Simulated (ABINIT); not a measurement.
System: Zn2SeS, space group R3m, 4 atoms in the primitive cell.

```cif
data_structure
_symmetry_space_group_name_H-M 'P 1'
_symmetry_Int_Tables_number 1
_cell_length_a 6.7706
_cell_length_b 6.7706
_cell_length_c 6.7706
_cell_angle_alpha 33.544
_cell_angle_beta 33.544
_cell_angle_gamma 33.544
_cell_volume 84.41
loop_
_atom_site_label
_atom_site_type_symbol
_atom_site_fract_x
_atom_site_fract_y
_atom_site_fract_z
_atom_site_occupancy
Se1 Se 0.62453 0.62453 0.62453 1
Zn1 Zn 0.49638 0.49638 0.49638 1
Zn2 Zn 0.00374 0.00374 0.00374 1
S1 S 0.12535 0.12535 0.12535 1
```

Computed with ABINIT: TB-mBJ, JTH PAW LDA v2.0, no spin polarisation, no spin-orbit coupling, 6×6×6 k mesh, 707 eV cutoff.

Predict the main features of the band structure. The path is Γ–L–B1.

A semiconductor. The gap along this path is 2.88 eV and direct: both edges lie at Γ. Two bands meet at the valence-band top at Γ: it is doubly degenerate (spin aside). The top valence band spans 1.7 eV and the lowest conduction band 2.7 eV. The direct gaps are 2.88 eV at Γ, 5.92 eV at L and 6.53 eV at B1.

The constant c of TB-mBJ comes from the pseudo density here, which moves gaps by up to 0.3 eV between sets of potentials. The PAW data sets were made with another functional. Spin-orbit coupling is left out, which matters for Se. The cell comes from a database of computed structures, and whether it is the stable form of this composition wasn't checked. In reduced coordinates of the cell that was run, L is (0.5, 0, 0) and B1 is (0.5, 0.187, −0.187).

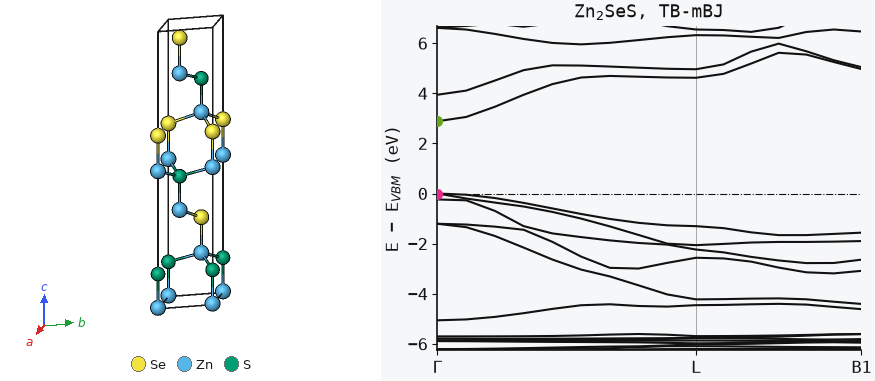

Band structure, beside the structure. Energies are counted from the top of the valence band.

The TB-mBJ band structure behind this (4 atoms in its input) needed 13 min of wall time on 4 MPI ranks of Arm Neoverse V2. Command: `mpirun --bind-to none -np 4 abinit run.abi > log 2>&1`. The host was shared with other jobs, which can slow a run.
